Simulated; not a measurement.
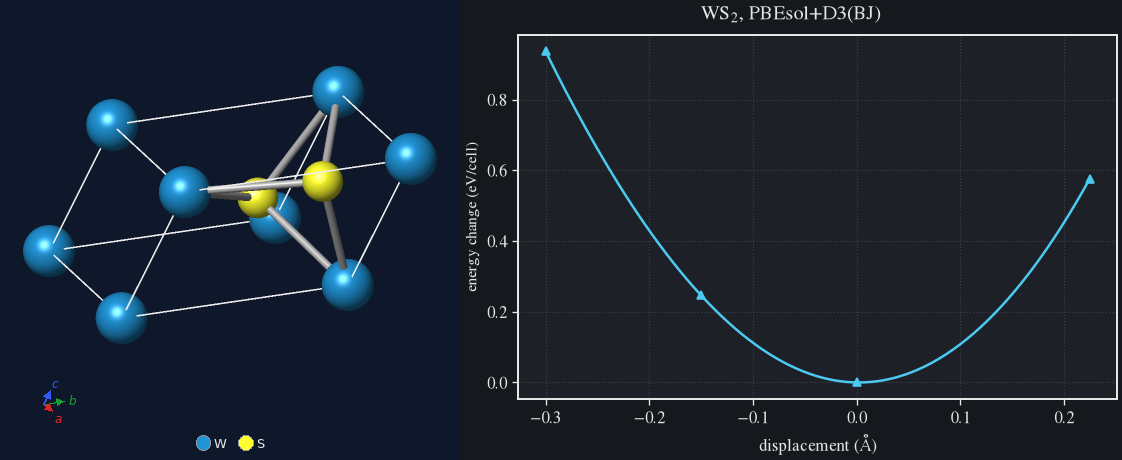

Method: all atoms of one element of a crystal moved along a line, all else fixed, by plane-wave density functional theory with PAW datasets, free energies less that of the undisturbed cell; scalar-relativistic. Level: PBEsol with D3(BJ), no spin polarisation.

wave cutoff 420 eV; k mesh 12×12×12; occupations Gaussian; smearing width 0.05 eV; k shift (0, 0, 0) (mesh steps); start relaxed; moved element W; direction (0.7071, 0.7071, 0) (Cartesian unit vector).

The given structure:
```
CELL_PARAMETERS angstrom
1.56020 0.90078 5.84139
-1.56020 0.90078 5.84139
0.00000 -1.80156 5.84139
ATOMIC_POSITIONS crystal
W 0.99936 0.99936 0.99936
S 0.75549 0.75549 0.75549
S 0.57645 0.57645 0.57645
```

Caption: Energy change against displacement for WS₂, space group R3m (No. 160). The cell is drawn beside the plot.

The energy rises on both sides of the starting structure, which is therefore the lowest of these points. The energy change is 0.9367 eV/cell at displacement −0.300 Å and 0.5765 eV/cell at 0.225 Å; the lowest computed point is at displacement 0.000 Å (0.0000 eV/cell).

Timing: 4 of the runs behind this (PBEsol+D3(BJ) single point; inputs of 3 atoms) took 14 s to 1.7 min of wall time each, on one thread of AMD EPYC 7R43 (Zen 3). Launch command: `dft run input.yaml --threads 1 --pin off --max-ram 2560MiB --backend cpu --events-out ev --progress --plain --runs-dir out`. The hosts were shared with other jobs. The program was a development build.
